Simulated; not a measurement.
## Geometry relaxation of Ge$_{4}$Si

Ge$_{4}$Si (slab, 5 atoms in the cell), computed with DFT LDA, scalar-relativistic, plane waves, PAW, PAW set soft_1, no spin polarisation.

The structure derives from an entry of the Crystallography Open Database. The input holds or restrains some coordinates.

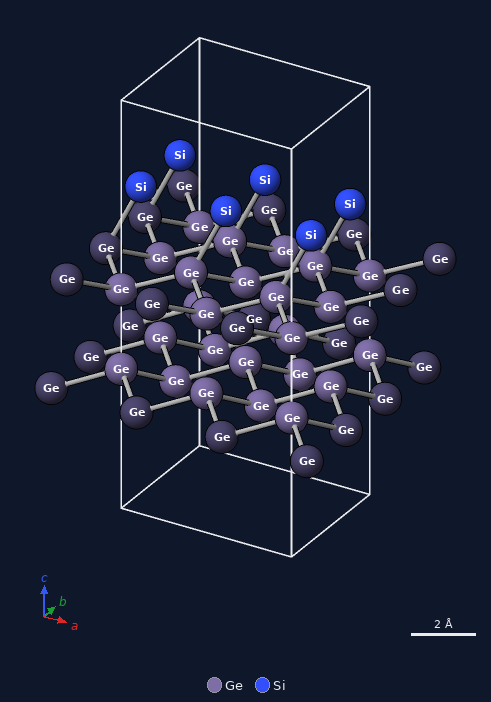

**Figure 1.** The structure as given in the input (ball-and-stick view of the 2 × 2 repeat of the cell, with the vacuum cut short, seen slightly off an axis; neighbours outside the cell are drawn fainter). An atom can appear more than once, as a periodic image.

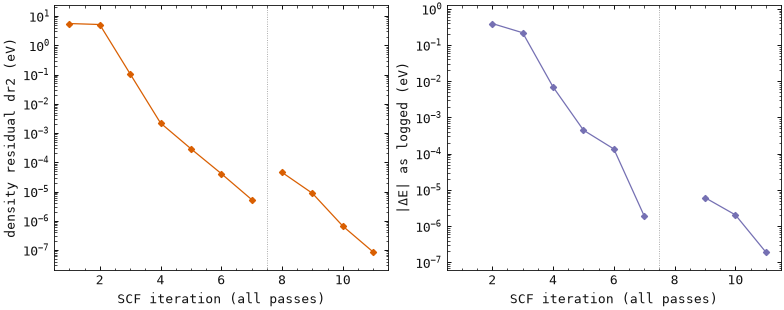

**Figure 2.** Convergence of the self-consistent field: density residual dr2 and size of the energy change against the SCF iteration. The dotted lines part the SCF passes of the relaxation: geometry steps, rejected trials and re-solves on a re-selected basis. The passes take 7 and 4 iterations.

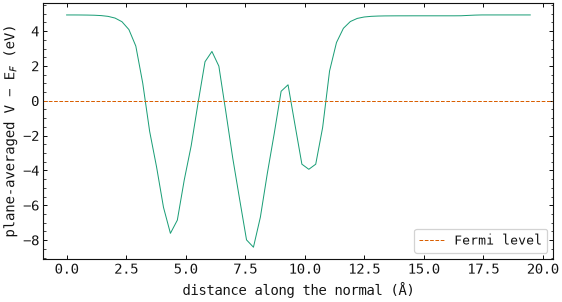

**Figure 3.** Plane average of the electrostatic potential energy of an electron across the cell, from the Fermi level. The vacuum level lies 4.88 eV above the Fermi level on the upper side and 4.93 eV on the lower.

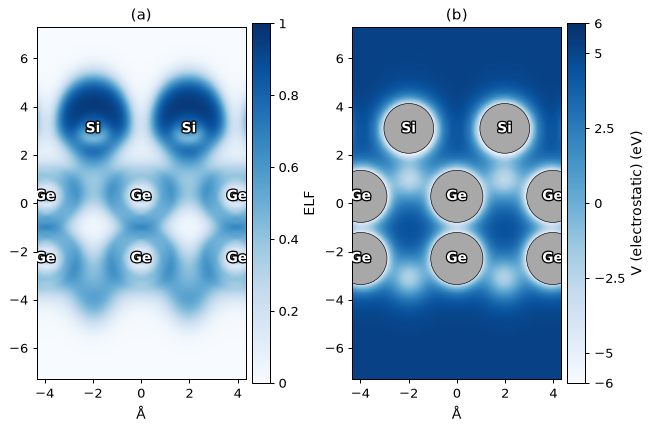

**Figure 4.** (a) ELF; (b) electrostatic potential (local pseudopotential plus Hartree) felt by an electron on the (100) plane of the calculation cell, a cut from vacuum to vacuum. Grey discs, where drawn, cover atomic cores. Atoms in the plane: Ge and Si. The strong features right at Ge lie inside the PAW spheres (semicore, d or f shells) and say nothing about bonding. In a PAW calculation such maps are meaningful between the atoms, not at the nuclei.

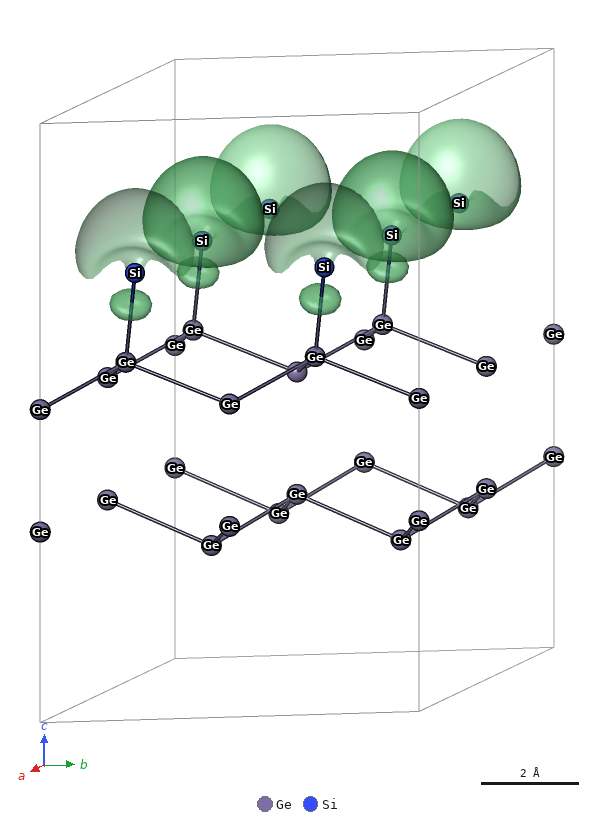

**Figure 5.** Isosurface of the electron localisation function at 0.8 (green), seen slightly off an axis. Only the valence region is drawn (cores and ρ < 0.01 e/Å³ removed). Sticks mark near contacts. Values along some short contacts: Si–Ge (2.38 Å): the ELF is about 0.80 at the midpoint. Ge–Ge (2.41 Å): the ELF peaks at about 0.70 between the atoms, which marks localised, shared-pair bonding.

These pictures come from the run below.

The input
```yaml
crystal:
  lattice:
    - [3.9749475856, 0.0, 0.0]
    - [-1.9874737928, 3.4424055879, 0.0]
    - [0.0, 0.0, 19.6181517136]
  atoms:
    - { symbol: Ge, position: [0.3333333333, 0.6666666667, 0.2038928059] }
    - { symbol: Ge, position: [0.0, 0.0, 0.2452515838] }
    - { symbol: Ge, position: [0.0, 0.0, 0.376488145] }
    - { symbol: Ge, position: [0.6666666667, 0.3333333333, 0.413808183] }
    - { symbol: Si, position: [1.0, 0.5, 0.5202371034] }
basis:
  ecutwfc: 420
kpoints:
  mp_grid: { grid: [9, 9, 1] }
hamiltonian:
  xc: lda
  pseudopotentials: { kind: paw, paw: { folder: soft_1 } }
scf:
  occupations: { method: gaussian, width: 0.1 }
output:
  forces: true
  eigenvalues: true
  write_density: true
  write_potential: true
  elf: true
  volumetric_format: npy
relax:
  adjacent_minimum: "off"
  f_tol: 0.025
  max_steps: 16
  constraints: [{ sites: [0, 1, 2, 3] }, { sites: [4], fix: xy }]
efield:
  axis: 3
  dipole_correction: true
  ramp_width: 0.04
```

Launch command:
```bash
dft run input.yaml --threads 2 --pin off --max-ram 6144MiB --backend cpu --events-out ev --progress --plain --runs-dir out
```

Log
```
Warning: [file] the record states the generating functional pbe (its physics header spells it `PBE`), which answers neither for hamiltonian.xc's functional nor for the lda family's — results may be inconsistent (PPs are generated against a specific XC)
Warning: [file] the record states the generating functional pbe (its physics header spells it `PBE`), which answers neither for hamiltonian.xc's functional nor for the lda family's — results may be inconsistent (PPs are generated against a specific XC)
Engine: dft, aarch64-unknown-linux-gnu
Pseudopotentials: kind: paw
Pseudopotential: Ge, paw, valence charge 14, recommended cutoff 420 eV (normal), [file]
Pseudopotential: Si, paw, valence charge 4, recommended cutoff 420 eV (normal), [file]
Functional definition: SPW92
  exchange = slater_x
  correlation = pw_c
Crystal: 5 atoms, lattice volume = 268.443 Å³
Basis set: ecut = 420 eV, 5309 PW (Γ)
Bands: 36, of which v1, the nominal top of the filled ones, is band 30 counted from 1 (29 counted from 0)
Symmetry: 2 space group operations
Space group: Cm (ITA 8), of the structure as read, at distance tolerance 6.5e-5 Å
k-points: 25 of 81 (time reversal used)
Non-local potential: Ge, projectors of the file, l = 0: 2, l = 1: 2, l = 2: 3, l = 3: 1
Non-local potential: Si, projectors of the file, l = 0: 2, l = 1: 2, l = 2: 1
PAW form: soft (Blöchl's): semilocal exchange-correlation on the pseudo side does not see the compensation charge
PAW frozen core: Ge, regenerated for the run's functional, and the local potential with it (the file was generated under x = pbe(κ = 0.804, μ = 0.2195149727645171), c = pbe(β = 0.06672455060314922))
PAW frozen core: Si, regenerated for the run's functional, and the local potential with it (the file was generated under x = pbe(κ = 0.804, μ = 0.2195149727645171), c = pbe(β = 0.06672455060314922))
PAW one-centre angular grid: Ge, 590 points (default); XC on 64 Gauss nodes
PAW one-centre angular grid: Si, 110 points (default); XC on 64 Gauss nodes
Initial density: superposition of atomic densities (neutral atoms: chi_scale 0, normalization atom)
Initial wavefunctions: pseudopotential atomic-orbital guess
Functional: x = slater, c = lda
SCF iter   1: F=—  HF=-17468.475966 eV  |F-HF|=—  |Δ(HF+E_count)|=         —  Δρ=2.18e-2  dr2=5.57e0  ethr=3.10e-3  p=-0.000 e·Å  D=-9.24e-7 V/Å  ΔV_dip=0.00 eV  dr2_dipole=2.00e0  V_vac-E_F(+/−)=5.95/5.95 eV  ⟨swp⟩=7.6  Hψ=3976  notcnv=0
efield: sawtooth ramp at fractional position 0.8421 (placed from the atoms, in the widest stretch of the axis that holds none; the zero of the levels goes with the place), width 0.0400; the density the first Hamiltonian is built on has a dipole p = -0.000 e·Å; the dipole correction subtracts the counter field D = -9.24e-7 V/Å, which shifts the + side's vacuum level by +0.00 eV against the − side's; the planar-averaged density in the ramp window peaks in size at 1.1e-6 e/Å³
preconditioner: auto → LDOS  [insulator: Δε(μ)=0.096 eV  Ē_g=7.670 eV  σ=0.100 eV  W_gap=0.50  n_scr=54 (ndim 8)  ℏωp=10.1 eV  f_vac=0.506  D(μ)=1.43/eV (n_scr^D=6)  ε∞_Penn≈2.7  β→1.0]
SCF iter   2: F=—  HF=-17468.083211 eV  |F-HF|=—  |Δ(HF+E_count)|=   3.93e-1  Δρ=1.15e-2  dr2=5.16e0  ethr=3.10e-3  p=0.063 e·Å  D=4.22e-2 V/Å  ΔV_dip=-0.83 eV  dr2_dipole=3.10e0  V_vac-E_F(+/−)=4.30/5.13 eV  ⟨swp⟩=3.0  Hψ=1569  notcnv=0  defer=32
SCF iter   3: F=—  HF=-17467.863835 eV  |F-HF|=—  |Δ(HF+E_count)|=   2.19e-1  Δρ=2.25e-3  dr2=1.06e-1  ethr=3.10e-3  p=0.003 e·Å  D=1.88e-3 V/Å  ΔV_dip=-0.04 eV  dr2_dipole=4.65e-2  V_vac-E_F(+/−)=5.08/5.12 eV  ⟨swp⟩=2.7  Hψ=1192  notcnv=0  defer=31
SCF iter   4: F=—  HF=-17467.856862 eV  |F-HF|=—  |Δ(HF+E_count)|=   6.97e-3  Δρ=5.50e-4  dr2=2.21e-3  ethr=1.76e-4  p=0.006 e·Å  D=3.96e-3 V/Å  ΔV_dip=-0.08 eV  dr2_dipole=1.75e-4  V_vac-E_F(+/−)=4.92/5.00 eV  ⟨swp⟩=1.6  Hψ=936  notcnv=0  defer=30
SCF iter   5: F=—  HF=-17467.856415 eV  |F-HF|=—  |Δ(HF+E_count)|=   4.47e-4  Δρ=2.50e-4  dr2=2.91e-4  ethr=3.69e-6  p=0.005 e·Å  D=3.61e-3 V/Å  ΔV_dip=-0.07 eV  dr2_dipole=8.30e-6  V_vac-E_F(+/−)=4.89/4.96 eV  ⟨swp⟩=2.0  Hψ=1645  notcnv=0  defer=30
SCF iter   6: F=—  HF=-17467.856280 eV  |F-HF|=—  |Δ(HF+E_count)|=   1.35e-4  Δρ=7.91e-5  dr2=4.10e-5  ethr=4.85e-7  p=0.005 e·Å  D=3.15e-3 V/Å  ΔV_dip=-0.06 eV  dr2_dipole=2.24e-5  V_vac-E_F(+/−)=4.88/4.94 eV  ⟨swp⟩=2.0  Hψ=1620  notcnv=0  defer=30
SCF iter   7: F=-17467.856273 eV  HF=-17467.856278 eV  |F-HF|=5.49e-6  |Δ(HF+E_count)|=   1.90e-6  Δρ=2.35e-5  dr2=5.29e-6  ethr=2.60e-8  p=0.004 e·Å  D=2.81e-3 V/Å  ΔV_dip=-0.06 eV  dr2_dipole=2.67e-6  V_vac-E_F(+/−)=4.88/4.94 eV  ⟨swp⟩=19.9  Hψ=9835  notcnv=0
SCF 1 converged in 7 iterations: F = -17467.856273 eV  dr2 = 5.29e-6
  greatest PAW one-centre occupation: 0.998 electrons in one spin orbital (limit 2), on the Ge atom at site 2 (counted from 0), in its partial waves of l = 2
relax step   1: F+E_penalty+E_count = -17467.85627258 eV  Δ(F+E_penalty+E_count) = +0.000e0 eV  max|allowed force component| = 3.595e-2 eV/Å  Δτ_max = 0.0000 Å  (7 SCF iters, dr2 threshold 1.56e-5 eV, accepted)
Initial density: handed on by an earlier stage of this run
Initial wavefunctions: those handed on with the density
iter 1 solved again at ethr=6.98e-8 eV; its pass at ethr=3.10e-3 eV (dr2=4.19e-5 eV) is discarded
SCF iter   1: F=—  HF=-17467.856391 eV  |F-HF|=—  |Δ(HF+E_count)|=         —  Δρ=8.28e-5  dr2=4.51e-5  ethr=6.98e-8  p=0.004 e·Å  D=2.81e-3 V/Å  ΔV_dip=-0.06 eV  dr2_dipole=1.28e-5  V_vac-E_F(+/−)=4.88/4.94 eV  ⟨swp⟩=2.0  Hψ=2601  notcnv=0  defer=2
efield: sawtooth ramp at fractional position 0.8421 (handed on by an earlier solve), width 0.0400; the density the first Hamiltonian is built on has a dipole p = 0.004 e·Å; the dipole correction subtracts the counter field D = 2.81e-3 V/Å, which shifts the + side's vacuum level by -0.06 eV against the − side's; the planar-averaged density in the ramp window peaks in size at 1.4e-6 e/Å³
preconditioner: auto → LDOS  [metal: Δε(μ)=0.021 eV  Ē_g=20.407 eV  σ=0.100 eV  W_gap=0.12  n_scr=54 (ndim 8)  ℏωp=17.6 eV  f_vac=0.515  D(μ)=3.02/eV (n_scr^D=8)  β→1.0]
SCF iter   2: F=—  HF=-17467.856385 eV  |F-HF|=—  |Δ(HF+E_count)|=   6.11e-6  Δρ=3.96e-5  dr2=8.66e-6  ethr=6.98e-8  p=0.004 e·Å  D=2.60e-3 V/Å  ΔV_dip=-0.05 eV  dr2_dipole=7.45e-7  V_vac-E_F(+/−)=4.88/4.93 eV  ⟨swp⟩=2.0  Hψ=1489  notcnv=0  defer=2
SCF iter   3: F=—  HF=-17467.856383 eV  |F-HF|=—  |Δ(HF+E_count)|=   2.04e-6  Δρ=1.15e-5  dr2=6.55e-7  ethr=1.44e-8  p=0.004 e·Å  D=2.57e-3 V/Å  ΔV_dip=-0.05 eV  dr2_dipole=4.38e-9  V_vac-E_F(+/−)=4.88/4.93 eV  ⟨swp⟩=2.0  Hψ=1618  notcnv=0  defer=2
SCF iter   4: F=-17467.856383 eV  HF=-17467.856383 eV  |F-HF|=3.35e-8  |Δ(HF+E_count)|=   1.92e-7  Δρ=3.96e-6  dr2=8.49e-8  ethr=1.67e-10  p=0.004 e·Å  D=2.55e-3 V/Å  ΔV_dip=-0.05 eV  dr2_dipole=3.12e-11  V_vac-E_F(+/−)=4.88/4.93 eV  ⟨swp⟩=15.1  Hψ=7409  notcnv=0
SCF 2 converged in 4 iterations: F = -17467.856383 eV  dr2 = 8.49e-8
relax step   2: F+E_penalty+E_count = -17467.85638306 eV  Δ(F+E_penalty+E_count) = -1.105e-4 eV  max|allowed force component| = 9.818e-3 eV/Å  Δτ_max = 0.0046 Å  (4 SCF iters, accepted)
WARN: The output density's exchange-correlation potential varies sharply where the density is thin. Do not read a vacuum level from v_tot or v_xc, or from such a field of the output density. On a cell that repeats whose density bears no net charge and no dipole along the vacuum's axis use v_es (v_loc + v_h of the components); under efield.dipole_correction with no amplitude use v_es + v_field, which holds any external_charges[].barrier, or the levels of the report's work_function block, which leave it out; under a non-zero efield.amplitude the vacuum is tilted and has no level; on a cell that repeats and bears such a dipole with no correction it is tilted too, and efield.dipole_correction with no amplitude gives each side of its ramp a level where efield: is served; in a cell that repeats whose density bears a net charge (total_charge, or a fill off its count) it is curved and has none; of a slab under crystal.periodic whose density bears no net charge use v_es, which has a level on each side, short of where the two are joined; of another it falls or rises all the way out and has none; of a slab beside external_charges read slab_vacuum_level instead, which it has where they leave it neutral. The grid or the basis barely resolves most such structure, and the values can differ between equally converged runs; as a rule a tighter scf.convergence.dr2_threshold does not remove it. Where the density itself ripples (under the LDA too) a higher basis.ecutwfc lessens it. The files hold the spikes' plane waves up to the density's cutoff. Files: v_tot_of_output_density and the like, and their columns of v_z.tsv (output.write_potential); v_xc_of_output_density and the like, and their columns of v_comp_z.tsv (output.write_potential_components). Measured: with its Gaussian average of σ = 0.25 Å subtracted twice, the exchange-correlation potential is over 0.1 eV at 66 of the grid points where the equally averaged density (valence and model cores) is under 1e-3 e/Å³, and 0.197 eV at the most among them, at an averaged density of 1.6e-5 e/Å³. The input density's (outcome.potential() and, of a run that writes arrays, v_tot and v_xc) is over 0.1 eV, so measured, at 69 points of its own thin density, 0.198 eV at the most. See output.write_potential in the manual, Limitations
SCF converged after 4 iterations
Free energy (F): -17467.856383 eV
Harris-Foulkes:  -17467.856383 eV  (|F-HF|=3.35e-8)
Internal energy: -17467.841280 eV  (E = F + TS)
E sigma→0 (E₀):  -17467.848832 eV
Entropy (-TS):   -0.015103 eV (-3.021 meV/atom)
Fermi energy:    0.267347 eV
Dipole field:    D = 0.002555 V/Å  (p = 0.003790 e·Å, saw-weighted, corrected)
Work function:   Φ+ = 4.8806 eV   Φ− = 4.9308 eV
Levels:          The Fermi level and band energies are counted from a zero that moves with the ramp; work functions are not
--- Per-component energies (eV) ---
  E_band       = -1062.479785
  E_kinetic    = 407.020107
  E_local      = -42034.100879  (includes V_loc(G=0)·N_el)
  E_nonlocal   = 903.738245
  E_hartree    = 20570.071220
  E_xc         = -338.585553
  E_vxc        = -306.172516  (∫ρ·V_xc dr)
  E_paw        = -8216.866700  (= ΣΔE_a)
  E_vpaw       = -1173.192455  (= ΣTr[D̂ρ^β])
  E_aug_tail   = 0.000106  (compensation charges beyond the density's cutoff)
  E_efield     = 0.000005  (sawtooth field / dipole correction)
  E_vefield    = 0.114866  (∫n·V_field dr)
  E_ewald      = 11233.164531
  E_core_change = 7.717637  (= ΣΔE_core)
  E_smearing   = -0.015103  (= −TS)
  E_closure    = 0.000000  (closes the sum)
  Σ components = -17467.856383   (vs F -17467.856383, Δ=0.00e0)
--- Forces (eV/Å), atoms counted from 1 ---
  atom   1  Ge    -0.05189487    -0.02996152     0.35987034
  atom   2  Ge     0.09366703     0.05407869    -0.24208615
  atom   3  Ge     0.02611190     0.01507571    -0.82268863
  atom   4  Ge     0.02897852     0.01673075     0.71442299
  atom   5  Si    -0.09684957    -0.05591612    -0.00981805
  max |Σ_I F_I| component: 3.00e-4 eV/Å
--- Band table (eV; the first three rows and the last of 25) ---
  k-point 0: bands = ["-24.6386", "-24.6377", "-24.5954", "-24.5764", "-24.5722", "-24.3382", "-24.3153", "-24.3058", "-24.2784", "-24.2771", "-24.1424", "-24.1379", "-24.0766", "-24.0710", "-24.0663", "-23.9588", "-23.8673", "-23.8624", "-23.8327", "-23.8288", "-12.1023", "-10.8781", "-7.4876", "-4.6479", "-2.1470", "-0.7821", "-0.7392", "0.2304", "0.2742", "0.4651", "1.1360", "1.4266", "2.2577", "2.8703", "3.2494", "3.5990"]
  k-point 1: bands = ["-24.6426", "-24.6409", "-24.5976", "-24.5710", "-24.5664", "-24.3418", "-24.3183", "-24.3077", "-24.2773", "-24.2701", "-24.1442", "-24.1402", "-24.0782", "-24.0694", "-24.0569", "-23.9558", "-23.8769", "-23.8719", "-23.8279", "-23.8213", "-11.9641", "-10.7406", "-7.4133", "-4.6674", "-2.6002", "-1.7721", "-1.0893", "-0.7337", "-0.0111", "0.8683", "1.3335", "2.1319", "2.4821", "2.5880", "3.6153", "3.7937"]
  k-point 2: bands = ["-24.6495", "-24.6453", "-24.6016", "-24.5620", "-24.5578", "-24.3464", "-24.3233", "-24.3091", "-24.2731", "-24.2618", "-24.1464", "-24.1429", "-24.0849", "-24.0576", "-24.0465", "-23.9452", "-23.8935", "-23.8874", "-23.8252", "-23.8087", "-11.5558", "-10.3362", "-7.2688", "-4.9798", "-3.9938", "-2.7008", "-1.6903", "-1.0402", "-0.5447", "0.2061", "1.1523", "1.5610", "2.5050", "2.8309", "4.1094", "4.6353"]
  k-point 24: bands = ["-24.6669", "-24.6368", "-24.6136", "-24.5569", "-24.5442", "-24.3482", "-24.3203", "-24.3108", "-24.2779", "-24.2465", "-24.1565", "-24.1232", "-24.1063", "-24.0472", "-24.0315", "-23.9178", "-23.9083", "-23.8978", "-23.8553", "-23.7858", "-10.0223", "-8.8906", "-7.7313", "-7.0833", "-5.9108", "-3.0083", "-2.3973", "-2.2319", "-1.7979", "-0.1332", "0.5816", "1.3942", "2.4163", "2.6137", "3.3084", "4.2763"]
--- Relaxed structure (2 steps of the walk, 2 accepted, 0 SCFs on fresh bases) ---
  F+E_penalty+E_count = -17467.85638306 eV   max|allowed force component| = 9.818e-3 eV/Å
  atoms:
    - { symbol: Ge, position: [0.3333333333, 0.66666666665, 0.2038928059] }
    - { symbol: Ge, position: [0.0, 0.0, 0.2452515838] }
    - { symbol: Ge, position: [0.0, 0.0, 0.376488145] }
    - { symbol: Ge, position: [0.6666666667, 0.3333333333499999, 0.413808183] }
    - { symbol: Si, position: [1.0, 0.5, 0.5200023777154891] }
```

Trajectory as extended XYZ (Å, eV, eV/Å), 2 frames, from step=1 to step=2
```
5
Lattice="3.9749 0.0000 0.0000 -1.9875 3.4424 0.0000 0.0000 0.0000 19.6182" Properties=species:S:1:pos:R:3:forces:R:3 step=1 energy=-17467.85627
Ge    0.0000    2.2949    4.0000   -0.0512  -0.0295   0.3605
Ge    0.0000    0.0000    4.8114    0.0930   0.0537  -0.2414
Ge    0.0000    0.0000    7.3860    0.0240   0.0139  -0.8171
Ge    1.9875    1.1475    8.1182    0.0422   0.0243   0.7341
Si    2.9812    1.7212   10.2061   -0.1080  -0.0623  -0.0360
5
Lattice="3.9749 0.0000 0.0000 -1.9875 3.4424 0.0000 0.0000 0.0000 19.6182" Properties=species:S:1:pos:R:3:forces:R:3 step=2 energy=-17467.85638
Ge    0.0000    2.2949    4.0000   -0.0519  -0.0300   0.3599
Ge    0.0000    0.0000    4.8114    0.0937   0.0541  -0.2421
Ge    0.0000    0.0000    7.3860    0.0261   0.0151  -0.8227
Ge    1.9875    1.1475    8.1182    0.0290   0.0167   0.7144
Si    2.9812    1.7212   10.2015   -0.0969  -0.0559  -0.0098
```

Key numbers

```tsv
quantity	value
outcome	converged under the restraints of the input
electrons treated	60
free energy	−17467.8564 eV
work function, top face	4.88 eV
work function, bottom face	4.93 eV
Fermi energy	0.267 eV
gap on the k-point mesh	none (metallic)
final volume	268.44 Å³
work function (upper face)	4.88 eV
largest force (length of the vector) at the end, held atoms and coordinates included	0.823 eV/Å
hardware	2 threads of Arm Neoverse V1, 24 GiB of memory available, shared host
wall time	26 s (CPU time 51 s)
peak memory	0.53 GiB
```

Remarks

The program warns: the PAW datasets were made with another functional; the exchange-correlation potential is rough where the density is thin.
